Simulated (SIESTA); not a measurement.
System: Ti₃S₂, space group R32 (No. 155).

The given structure:
```
Ti S
1.0
     2.71311    1.56642    3.23762
    -2.71311    1.56642    3.23762
     0.00000   -3.13283    3.23762
Ti S
3 2
Direct
  0.00000 0.33565 0.66434
  0.66434 0.00000 0.33565
  0.33565 0.66434 0.00000
  0.16784 0.16784 0.16784
  0.83216 0.83216 0.83216
```

Method: DFT in numerical atomic orbitals with pseudopotentials, no spin polarisation; energies at scaled volumes of the given cell, shape and fractions fixed, counted from the fit's minimum, third-order Birch-Murnaghan fit (SIESTA 5.4.2). Level: PBEsol.

- k mesh: 6×6×6
- occupations: Fermi–Dirac
- smearing width: 0.05 eV
- potentials: PseudoDojo 0.4 standard, converted to PSML, two zetas on semicore shells
- program settings: basis DZP, mesh cutoff 800 Ry

What does the calculation give for the energy and pressure against volume? The volume takes the values 15.52, 15.85, 16.18, 16.51, 16.84, 17.17, 17.50 Å³/atom.

A third-order Birch–Murnaghan fit gives V0 = 16.10 Å³/atom, B0 = 136 GPa and B′ = 4.4. The energy is 9.34 meV/atom at volume 15.52 Å³/atom and 44.74 meV/atom at 17.50 Å³/atom; the lowest computed point is at volume 16.18 Å³/atom (0.19 meV/atom), and no other minimum shows. The pressure falls from 5.37 GPa at volume 15.52 Å³/atom to −9.47 GPa at 17.50 Å³/atom, and changes sign near 16.10 Å³/atom.

```json
{"volume (Å³/atom)": "15.52", "energy (meV/atom)": "9.34", "pressure (GPa)": "5.37"}
{"volume (Å³/atom)": "15.85", "energy (meV/atom)": "1.63", "pressure (GPa)": "2.19"}
{"volume (Å³/atom)": "16.18", "energy (meV/atom)": "0.19", "pressure (GPa)": "-0.71"}
{"volume (Å³/atom)": "16.51", "energy (meV/atom)": "4.33", "pressure (GPa)": "-3.25"}
{"volume (Å³/atom)": "16.84", "energy (meV/atom)": "13.46", "pressure (GPa)": "-5.55"}
{"volume (Å³/atom)": "17.17", "energy (meV/atom)": "27.09", "pressure (GPa)": "-7.62"}
{"volume (Å³/atom)": "17.50", "energy (meV/atom)": "44.74", "pressure (GPa)": "-9.47"}
```

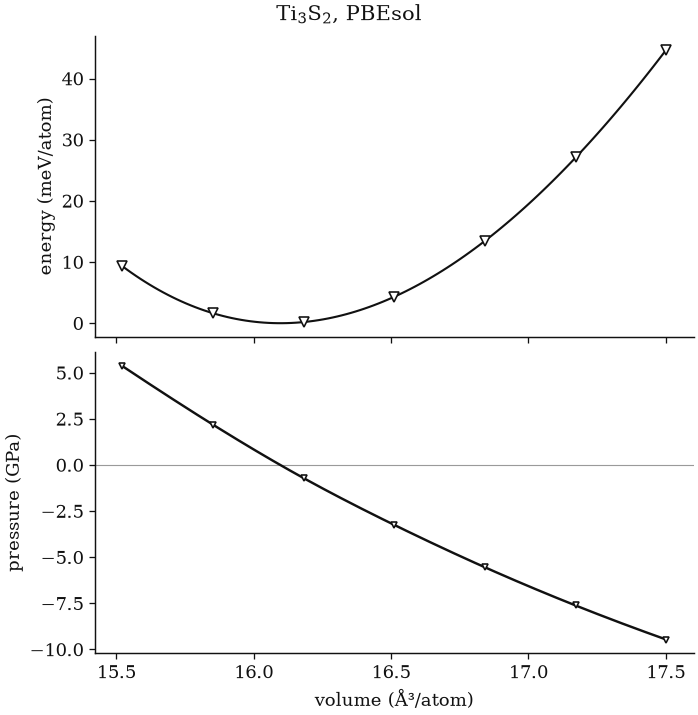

Caveats: mulliken charges mean little with such far-reaching orbitals; the atomic fractions, and in a volume scan the shape, are frozen while scaling, which makes layered, chain and framework solids too stiff.

The PBEsol equation of state behind this (5 atoms in its input) took 20 min of wall time on one thread of Intel Xeon Platinum 8259CL (Skylake/Cascade Lake). The host was shared with other jobs.
